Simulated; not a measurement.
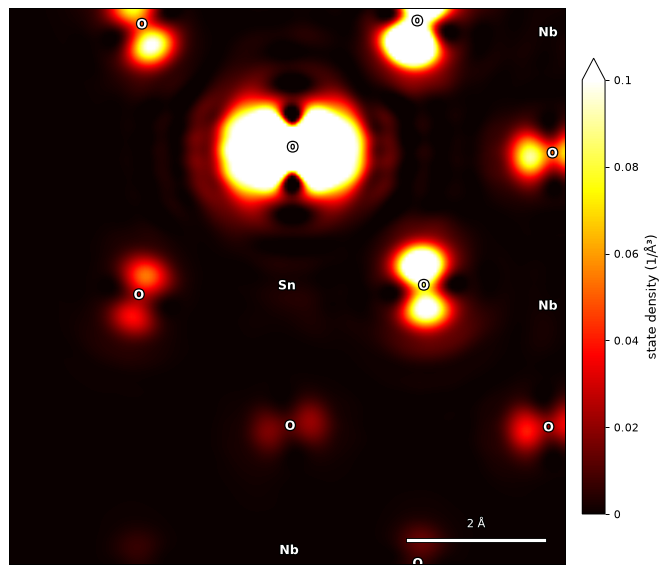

*Sn on a niobium site in Nb2O5 (42-site supercell, relaxed). Density of the Kohn–Sham states between +0.08 and +0.18 eV from the Fermi level (set midway between the highest filled and lowest empty level), scaled to one electron: a map on a plane through the defect site (centre) and two of its neighbours; periodic copies of the defect may show near the edges.*

Host space group C2/m; k mesh 2×2×1, Gaussian smearing of 0.05 eV; spin-polarised. The host cell comes from a database of computed structures, not from a measurement. Periodic copies of the defect are only 7.8 Å apart, so its states may overlap. The defect started at one place with small seeded moments; other sites and spin states weren't tried.

The calculation used an electronic-structure code, DFT PBE, scalar-relativistic, plane waves, PAW.

In a PAW calculation such maps are meaningful between the atoms, not at the nuclei.

Describe this state.

The state is localised: about 85 % of it stands above the even share that like atoms far from the site hold, and about 70 % lies on the seven atoms within 2.2 Å of the site, out of 42. The largest shares are on one O atom 2.0 Å from the site (55 %), one O atom 4.3 Å from the site (10 %) and one O atom 2.0 Å from the site (under 10 %). Shares are sums over atomic cells sized by the Bader volumes. Projected on a minimal set of atomic orbitals, a measure other than the cells, its character is O 2p (over 95 %). The window holds 1 spin-orbital, empty, all of one spin. The perfect supercell's gap on this k mesh is 2.2 eV (semilocal functionals narrow gaps, and a coarse mesh can miss the band edges).

Run times: 64 s (state densities), 7.3 s (perfect supercell) and 2.1 min (neutral defect), on 4 threads of Arm Neoverse V2 (shared host).
